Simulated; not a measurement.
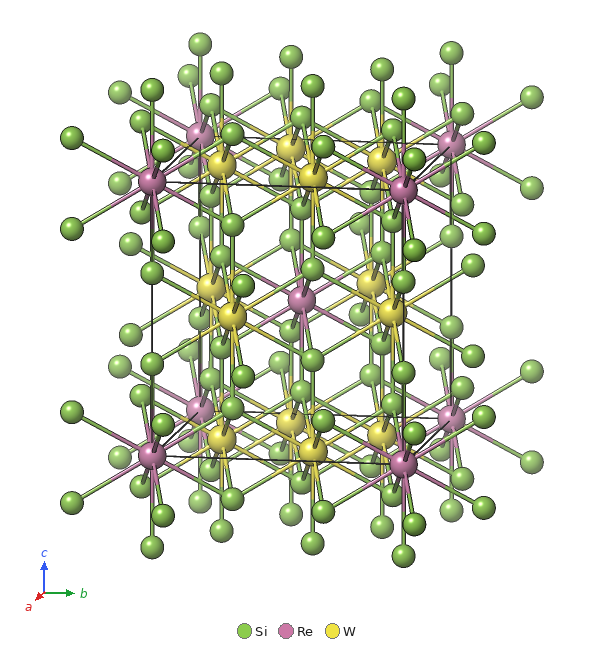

Ball-and-stick representation of a periodic structure, projected slightly off an axis. One conventional unit cell is framed, with atoms on its boundary repeated. Some atoms of the next cells are drawn as well. Cell: a = 7.220 Å, b = 7.220 Å, c = 7.867 Å, α = 90.00°, β = 90.00°, γ = 90.00°.

What can be read from this drawing?

The structure is one of ReSi₁₀W₄. It is body-centred tetragonal, space group I4/m (No. 87). Cell content 2 Re, 20 Si, 8 W; Z = 2. Each Re has ten Si at about 2.6 Å. The W atoms are each bonded to ten Si at about 2.6 Å. Some metal-metal contacts may not be counted. The bonds build a three-dimensional framework.

The model was built from a structure as deposited in the Crystallography Open Database, repeated into a supercell with a point defect put in. The atoms were relaxed in a fixed cell with DFT PBE, scalar-relativistic, plane waves, PAW.

Cost: the PBE relaxation behind this (15 atoms in its input) took 70 s of wall time on 4 threads of Arm Neoverse V2, with a peak memory of 1.2 GiB. The host was shared, and the program was a development build.
